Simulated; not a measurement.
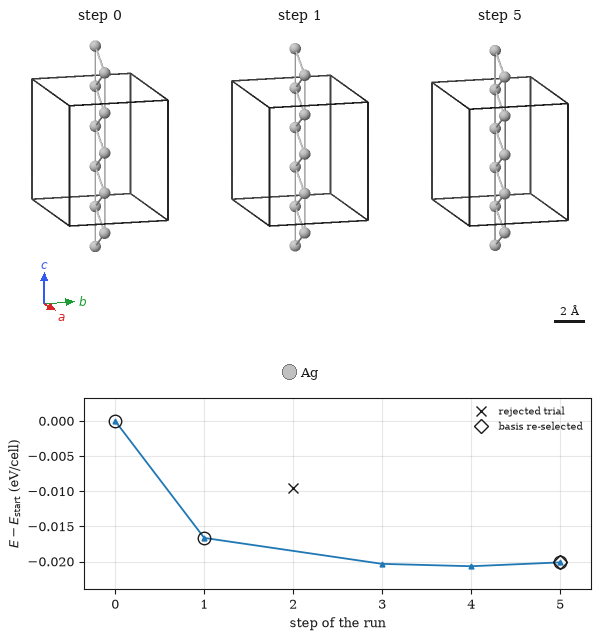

Frames of a relaxation of a wire of composition Ag, marked on the history of the run. A ball-and-stick model of the 3 repeat of the cell, with the vacuum cut short, seen slightly off an axis.

Case: strip chain of atoms.

Computed with DFT PBE, scalar-relativistic, plane waves, PAW. (plane-wave cutoff 420 eV; k-point mesh 1 × 1 × 23; occupations gaussian; smearing width 0.05 eV; collinear spin; cell relaxed at fixed a, b, alpha, beta, gamma; force threshold 0.01 eV/Å; at most 45 steps)

> Describe the path.

Over 3 accepted moves (5 points after the start) the energy falls by 20.1 meV per cell of the calculation. The largest force component goes from 0.064 to 0.0028 eV/Å. The line search rejected the trial step at point 2 of the run, counted from 0. The SCF was repeated once at an unchanged geometry on a basis and grid sized afresh for the cell, which shifted the energy by 0.5 meV per cell of the calculation at most. The largest moves relative to the structure's centre, 0.023 Å, are those of Ag atoms. Along the periodic axis the drawn cell goes c 8.398 → 8.157 Å (−2.9 %). Some distances before and after: Ag–Ag 2.799 → 2.719 Å, Ag–Ag 2.758 → 2.778 Å. Bond angles that change, for instance: Ag–Ag–Ag 61.0° → 58.6°. The program noted that the starting moments weren't kept. Energy changes below include the shifts from bases selected anew. From step 0 to 1: Ag atoms move most (0.02 Å), energy −16.6 meV per cell of the calculation. From step 1 to 5: energy −3.5 meV per cell of the calculation.

Limits of the set-up: the k-point mesh may be coarse for a cell with partly filled bands.

Cost: the PBE cell relaxation behind this (2 atoms in its input) took 54 s of wall time on 2 threads of Arm Neoverse V2. Launch command: `dft run input.yaml --threads 2 --pin off --max-ram 5120MiB --backend cpu --events-out ev --progress --plain --runs-dir out`. The host was shared, and the program was a development build.
